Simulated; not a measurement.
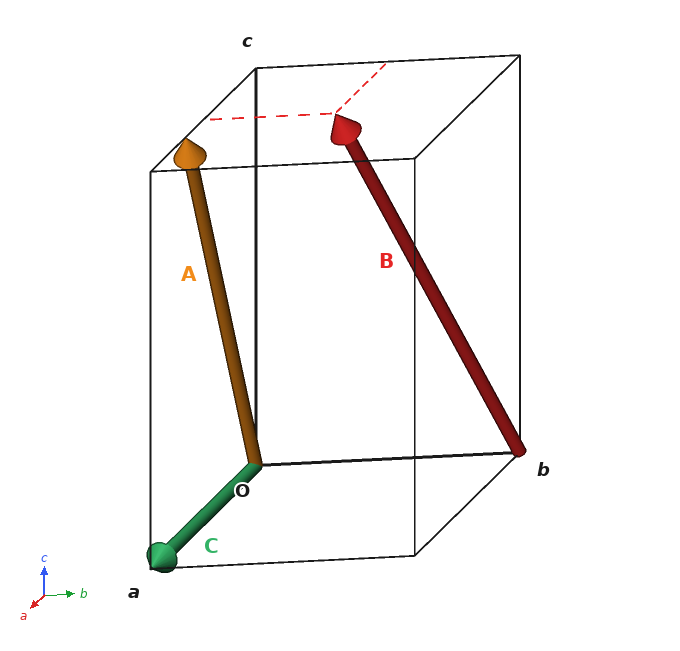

For Sb, coordinates from a relaxation with DFT PBEsol, scalar-relativistic, plane waves, PAW: each arrow starts at a corner of the unit cell and ends on its surface; where a tip isn't a corner, dashed lines run from it parallel to the axes. Symmetry computed with spglib at a tolerance of 0.002 Å; standard conventional cell.

a = 3.321 Å, b = 3.321 Å, c = 5.481 Å, α = 90.00°, β = 90.00°, γ = 120.00°.

**Give [uvw] of each arrow.**

Arrow A runs from (0, 0, 0) to (2/3, 0, 1), so [2 0 3], in four indices [4 −2 −2 9]; Arrow B runs from (0, 1, 0) to (1/2, 1/2, 1), so [1 −1 2], in four indices [1 −1 0 2]; Arrow C runs from (0, 0, 0) to (1, 0, 0), so [1 0 0], in four indices [2 −1 −1 0].

**How long is the vector ua + vb + wc in each case, and what angles do the directions make?**

A 17.733 Å; B 12.379 Å; C 3.321 Å. A–B: 13.7°. A–C: 68.0°. B–C: 66.3°.

Cost: the PBEsol cell relaxation behind this (2 atoms in its input) needed 29 s (wall time) on 2 threads (processor not recorded). The program was a development build.
